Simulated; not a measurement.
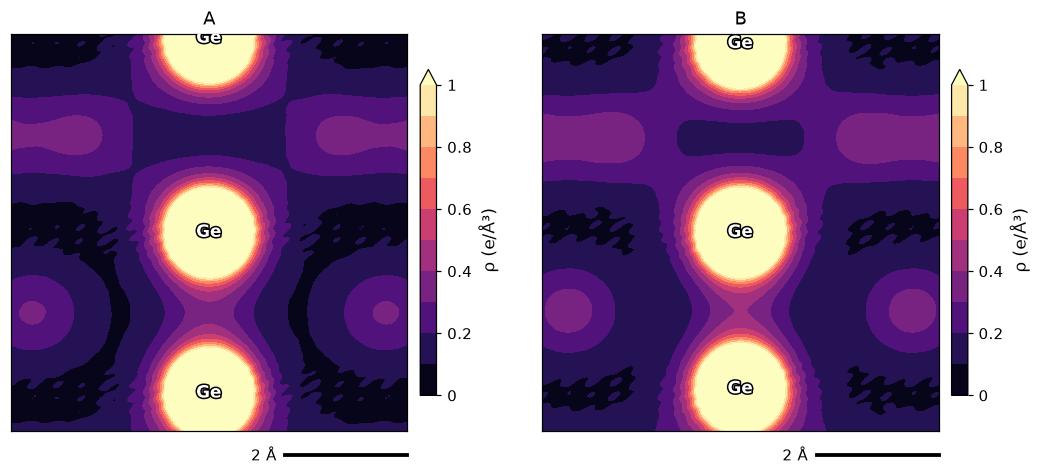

Ge. The valence pseudo-density of two cells that differ in size, on the (101̄) plane of each (indices in the axes of the calculation cell), at one length scale and on one colour scale; one has 18.3 and the other 19.8 Å³ an atom.

Level of theory: Kohn-Sham DFT of a periodic cell, PBE, built-in PAW.

The density is the valence pseudo-density of a PAW calculation; it isn't the true density close to the nuclei.

The larger cell:

```
Ge
1.0
     0.00000    2.90485    5.14954
     2.64792    0.00000    5.14954
     2.64792    2.90485    0.00000
Ge
4
Cartesian
  2.6479 4.2207 5.1495
  2.6479 1.5890 5.1495
  2.6479 2.9049 2.2465
  2.6479 2.9049 8.0525
```

The smaller cell: a = 5.754 Å, b = 5.635 Å, c = 3.825 Å, α = 72.06°, β = 68.71°, γ = 39.23°.

Question: Which is the denser cell? Describe the effect of the change.

Answer: Panel B is the smaller cell, by 8 % in volume. From the larger cell to the smaller, the shortest Ge–Ge contact goes from 2.63 to 2.56 Å, and the density at its midpoint from 0.37 to 0.4 e/Å³; the pressure goes from −1.2 to 4.8 GPa.

Cost: of two timed runs behind this (PBE single point; inputs of 4 atoms), the shorter took 11 s of wall time and the longer 13 s, on 2 threads of Intel Xeon at 2.5 GHz (Skylake/Cascade Lake). The hosts were shared with other jobs. The program was a development build.
